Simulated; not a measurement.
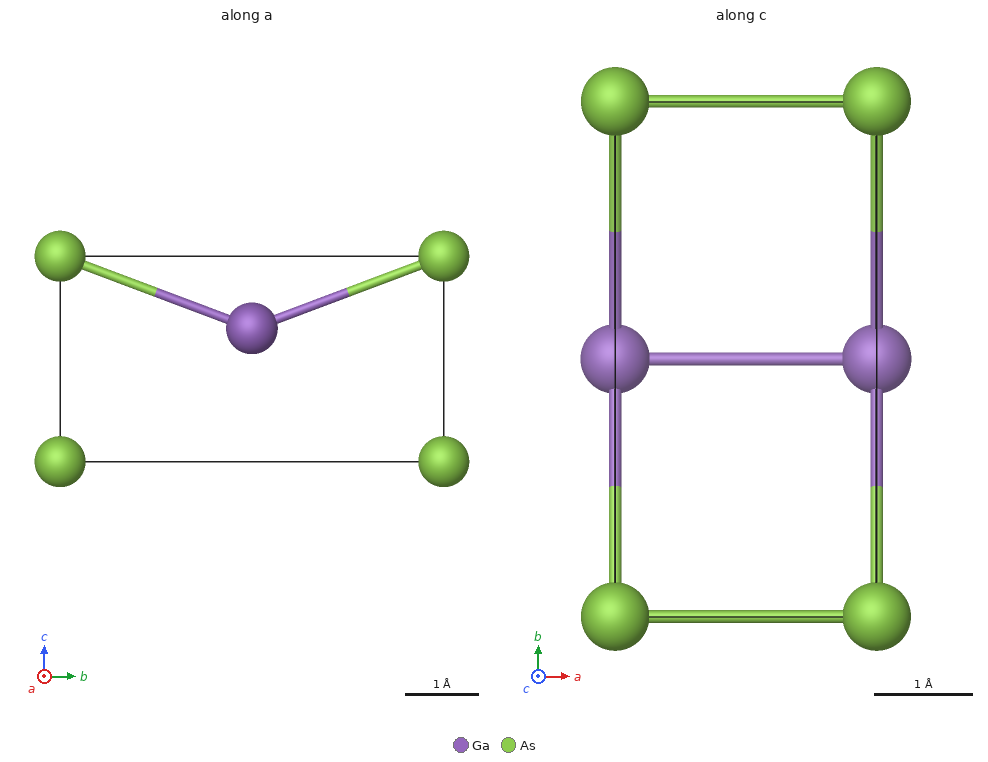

The crystal in a ball-and-stick representation, seen along the a axis and along the c axis. Thin lines show the simulation cell, with boundary atoms drawn in all their periodic places.

The input file of the run:
```yaml
crystal:
  lattice:
    - [2.675063, 0.0, 0.0]
    - [0.0, 5.269478, 0.0]
    - [0.0, 0.0, 2.8221]
  atoms:
    - { symbol: Ga, position: [0.0, 0.5, 0.649387] }
    - { symbol: As, position: [0.0, 0.0, 0.000613] }
basis:
  ecutwfc: 420
kpoints:
  mp_grid: { grid: [20, 10, 18] }
hamiltonian:
  xc: pbesol
scf:
  occupations: { method: gaussian, width: 0.15 }
output:
  forces: true
  stress: true
  eigenvalues: true
```
Run as:
```sh
dft run input.yaml --threads 1 --pin off --max-ram 1228MiB --backend cpu --events-out ev --progress --plain --runs-dir out
```

Setup: unnamed code, DFT PBEsol, scalar-relativistic, plane waves, PAW; an energy cutoff of 420 eV, the zone sampled with 20×10×18 points, Gaussian smearing of 0.15 eV, no spin polarisation.

**Does it come out as a metal, or with a gap?**

No gap: in this calculation bands cross the Fermi level.

**What is the pressure at this volume?**

The computed pressure is -3.6 GPa (stretched: it would shrink). The stress isn't hydrostatic: its largest component is 4.6 GPa in size.

Provenance: a structure listed in the Materials Project. Earlier steps of the study may have refined or changed the cell and positions. It was run through an electronic-structure code as a DFT input.

Timing: the PBEsol single point behind this (2 atoms in its input) took 54 s on one thread (processor not recorded). The program was a development build.
